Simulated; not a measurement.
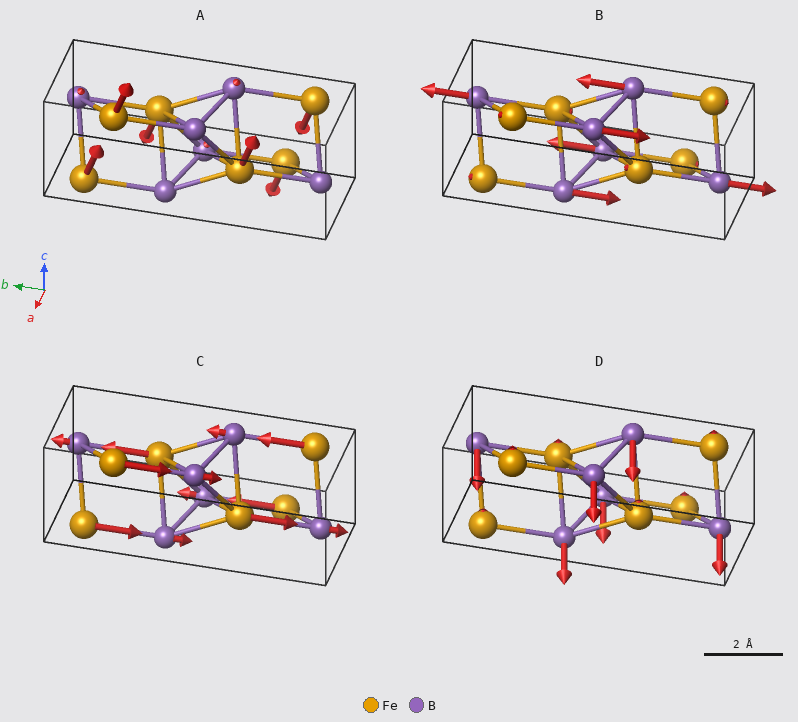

Four optical modes of crystalline FeB at the zone centre, in no order. The red arrows give the relative displacements of the atoms. The picture is a ball-and-stick view of the conventional cell (2 times the calculation's cell), seen from a free direction. Lengths and directions refer to the drawn axes.

Method: DFT PBE, scalar-relativistic, plane waves, PAW. Set-up: plane-wave cutoff 420 eV; k-point mesh 16 × 16 × 16; occupations gaussian; smearing width 0.2 eV; collinear spin.

The frequencies depend somewhat on the k-mesh and the smearing.

### Rank the modes by frequency, softest first.

A (230 cm⁻¹), C (290 cm⁻¹), D (484 cm⁻¹), B (632 cm⁻¹). A, B₁g: All motion is along a; atoms of one kind move against one another, with no net shift of any sublattice. C, A_g: All motion is along b; atoms of one kind move against one another, with no net shift of any sublattice; the kinetic energy is shared as Fe 97 %, B 3 %. D, B₁u: The B sublattice moves against the Fe sublattice, along c; the kinetic energy is shared as B 84 %, Fe 16 %. B, A_g: All motion is along b; atoms of one kind move against one another, with no net shift of any sublattice; the kinetic energy is shared as B 97 %, Fe 3 %. The crystal is metallic in this run.

The PBE phonon run behind this took 28 min on one thread of Intel Xeon Platinum 8488C (Sapphire Rapids), with a peak memory of 1.9 GiB. Launch command: `dft run input.yaml --threads 1 --pin off --max-ram 2560MiB --backend cpu --events-out ev --progress --plain --runs-dir out`. The host was shared, and the program was a development build.
